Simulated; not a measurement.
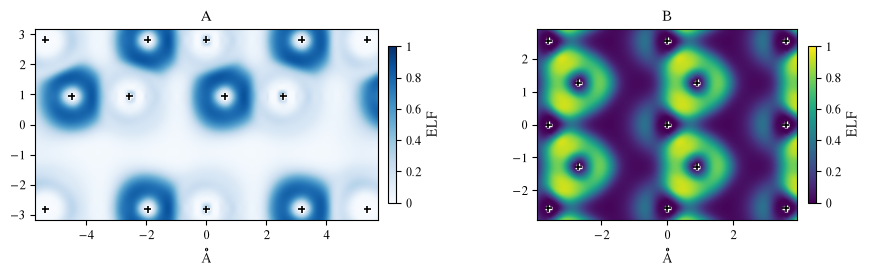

The electron localisation function of 2 systems, each on a plane through atoms (crosses mark nuclei in the plane).

Theory: DFT, PBE, plane waves, PAW.

System 1: BN, the (011) plane of the conventional cell. Space group F-43m; started from the zincblende prototype, which need not be the ambient phase; computed pressure about 5 GPa in this cell.

```
CELL_PARAMETERS angstrom
3.60965 0.00000 0.00000
0.00000 0.00000 -3.60965
0.00000 3.60965 0.00000
ATOMIC_POSITIONS crystal
B 0.50000 0.50000 0.00000
B 0.00000 0.50000 0.50000
B 0.00000 0.00000 0.00000
B 0.50000 0.00000 0.50000
N 0.25000 0.75000 0.25000
N 0.75000 0.75000 0.75000
N 0.75000 0.25000 0.25000
N 0.25000 0.25000 0.75000
```

System 2: InGa$_{3}$N$_{4}$, the (110) plane of the conventional cell. Space group P3m1; a structure from a database of computed crystals, not necessarily the ambient phase; started from the database structure prototype, which need not be the ambient phase; computed pressure about 5 GPa in this cell.

```
In Ga N
1.0
     3.26691    0.00000    0.00000
    -1.63346    2.82923    0.00000
     0.00000    0.00000   10.71844
In Ga N
1 3 4
Cartesian
  0.0000 0.0000 10.6989
  1.6335 0.9431 2.7813
  1.6335 0.9431 7.9071
  0.0000 0.0000 5.3427
  1.6335 0.9431 0.8585
  1.6335 0.9431 5.9592
  0.0000 0.0000 3.3954
  0.0000 0.0000 8.5223
```

### Match each panel to its system.

Panel A is system 2, InGa$_{3}$N$_{4}$: the plane holds In, Ga and N. Ga–N (1.92 Å): the ELF peaks at about 0.85 in the valence shell of N, 0.6 Å from its nucleus, and is about 0.45 at the midpoint. Panel B is system 1, BN: the plane holds B and N. B–N (1.56 Å): the ELF peaks at about 0.95 between the atoms; a polar covalent bond.

Wall-clock times: PBE single point (2 atoms), 2.2 s; PBE band structure (8 atoms), 30 s. They ran on 4 threads of Intel Xeon at 2.5 GHz (Skylake/Cascade Lake). Launch command of the longer: `dft run input.yaml --threads 4 --pin off --max-ram 5529MiB --backend cpu --events-out ev --progress --plain --runs-dir out`. The times give a sense of scale, and aren't a controlled comparison. The hosts were shared with other jobs. The program was a development build.
